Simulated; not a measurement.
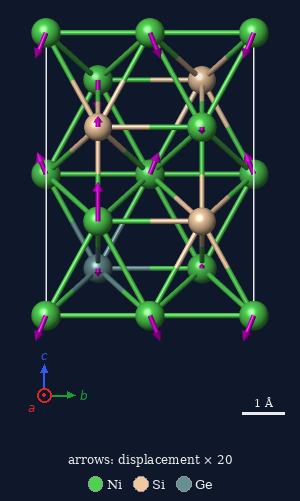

This is a relaxation of crystalline Si3Ni8Ge (set up in Pmm2). The starting structure is drawn; purple arrows show the displacements, magnified 20 times.

Style: ball-and-stick. Shown: the cell of the calculation, along the a axis.

Case: 3 of 4 Ge sites taken by Si, cell and atoms relaxed.

Theory: DFT PBE, scalar-relativistic, plane waves, PAW. Set-up: plane-wave cutoff 420 eV; k-point mesh 10 × 8 × 6; occupations gaussian; smearing width 0.1 eV; no spin polarisation; cell and atoms relaxed; force threshold 0.015 eV/Å; at most 60 steps.

**Which element moves most?**

Nickel: up to 0.048 Å, against 0.014 Å for silicon.

**Describe the change and its energy.**

The atom that moves furthest relative to the cell is a Ni atom (0.048 Å along +c). By element the largest moves are Ni 0.048 Å, Si 0.014 Å, Ge 0.010 Å. The drawn cell changes as follows: a 3.941 → 3.939 Å (−0.1 %), b 5.018 → 5.022 Å (+0.1 %), c 6.826 → 6.832 Å (+0.1 %); the volume changes by +0.1 %. Near-neighbour distances that change, for instance: Ni–Ni 2.598 → 2.676 Å, Ni–Ni 2.598 → 2.548 Å, Ge–Ni 2.598 → 2.638 Å, Ni–Si 2.275 → 2.243 Å. The space group stays Pmm2 (No. 25). The energy falls by 43.8 meV per cell of the calculation in 3 accepted moves (4 points after the start). Largest force component: 0.51 eV/Å at the start, 0.0079 eV/Å at the end. The pressure goes from 0.10 to −0.10 GPa. At 1 point the geometry stayed and the basis and grid were re-selected for the new cell (energy shift of less than 0.05 meV per cell of the calculation at most each time). The run took 7.7 min on 2 threads of Intel(R) Xeon(R) Processor @ 2.70GHz (shared host), peak memory 1.4 GiB.
